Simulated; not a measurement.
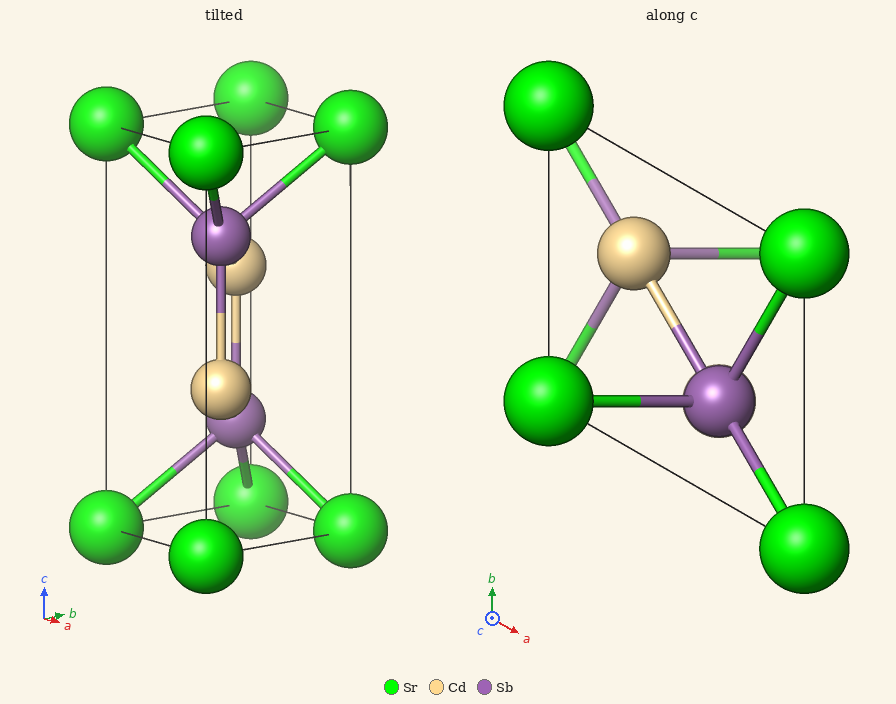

The image is a ball-and-stick drawing of a crystal, viewed slightly off an axis and along the c axis. The parallelepiped is the conventional unit cell.

SrCd$_{2}$Sb$_{2}$, space group P-3m1 (No. 164), a = 4.75 Å, b = 4.75 Å, c = 7.88 Å, α = 90.00°, β = 90.00°, γ = 120.00°.

The calculation used DFT, HSE06, plane waves, PAW, with E_cut = 420 eV, a 6×6×2 grid in reciprocal space, Fermi-Dirac smearing of 0.02 eV, no spin polarisation.

### Does it come out as a metal, or with a gap?

A semiconductor at this level, with a gap of 0.59 eV, indirect; the smallest direct gap is 0.62 eV.

### Would the cell expand or shrink if it could?

The computed pressure is 0.0 GPa, close to zero.

Provenance: a structure as deposited in the Crystallography Open Database. Earlier steps of the study may have refined or changed the cell and positions. An electronic-structure calculation with the program was run on it.
